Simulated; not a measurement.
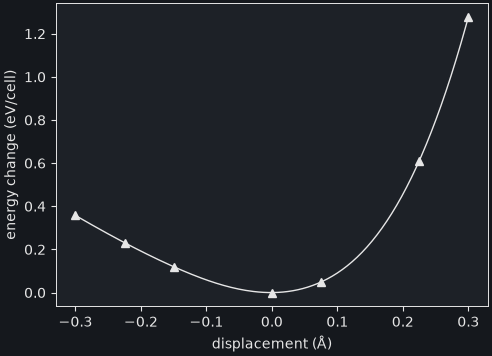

The plot gives the computed energy change against displacement for BaTiO₃, space group P4mm (No. 99).

Structure:
```xyz
5
Lattice="3.9723 0.0000 0.0000 0.0000 3.9723 0.0000 0.0000 0.0000 4.1124" Properties=species:S:1:pos:R:3 pbc="T T T"
Ba    0.0000    0.0000    4.0820
Ti    1.9862    1.9862    1.9514
O     1.9862    1.9862    0.1298
O     1.9862    0.0000    2.1164
O     0.0000    1.9862    2.1164
```

Calculation: one atom of a crystal moved along a line, all else fixed, by plane-wave density functional theory with PAW datasets, free energies less that of the undisturbed cell, pressure positive in compression; scalar-relativistic. Level: r2SCAN, no spin polarisation.

```csv
setting,value
wave cutoff,500 eV
k mesh,8×8×8
occupations,Gaussian
smearing width,0.05 eV
k shift,"(0, 0, 0) (mesh steps)"
start,relaxed
moved atom,3
direction,"(0, 0, 1) (Cartesian unit vector)"
```

From this curve and the settings, what does the calculation give for the force along the direction (sum over moved atoms), pressure and gap on the k mesh at the same points?

The force along the direction (sum over moved atoms) falls from 1.8 eV/Å at displacement −0.300 Å to −11.3 eV/Å at 0.300 Å, and changes sign near 0.00 Å. The pressure goes from −2.7 GPa at displacement −0.300 Å to 17.8 GPa at 0.300 Å, not monotonically, with a low of −3.1 GPa at −0.225 Å, and changes sign near 0.00 Å. The gap on the k mesh stays open and runs from 2.083 eV at displacement −0.300 Å to 2.639 eV at 0.300 Å.

| displacement (Å) | force along the direction (sum over moved atoms) (eV/Å) | pressure (GPa) | gap on the k mesh (eV) |
| --- | --- | --- | --- |
| −0.300 | 1.8 | −2.7 | 2.083 |
| −0.225 | 1.6 | −3.1 | 2.092 |
| −0.150 | 1.3 | −2.8 | 2.120 |
| 0.000 | 0.0 | 0.0 | 2.229 |
| 0.075 | −1.4 | 2.7 | 2.307 |
| 0.225 | −6.8 | 11.4 | 2.511 |
| 0.300 | −11.3 | 17.8 | 2.639 |

Caveats: atoms far too close at some points of the scan.

Run times: 7 of the runs behind this (r2SCAN single point; inputs of 5 atoms) took 21 to 64 s of wall time each (median 49 s), on 1 to 2 threads of Intel Xeon Platinum 8259CL (Skylake/Cascade Lake) or Intel Xeon at 2.5 GHz (Skylake/Cascade Lake). Launch command of the longest: `dft run input.yaml --threads 1 --pin off --max-ram 2560MiB --backend cpu --events-out ev --progress --plain --runs-dir out`. The hosts were shared, so the times are rough. The program was a development build.
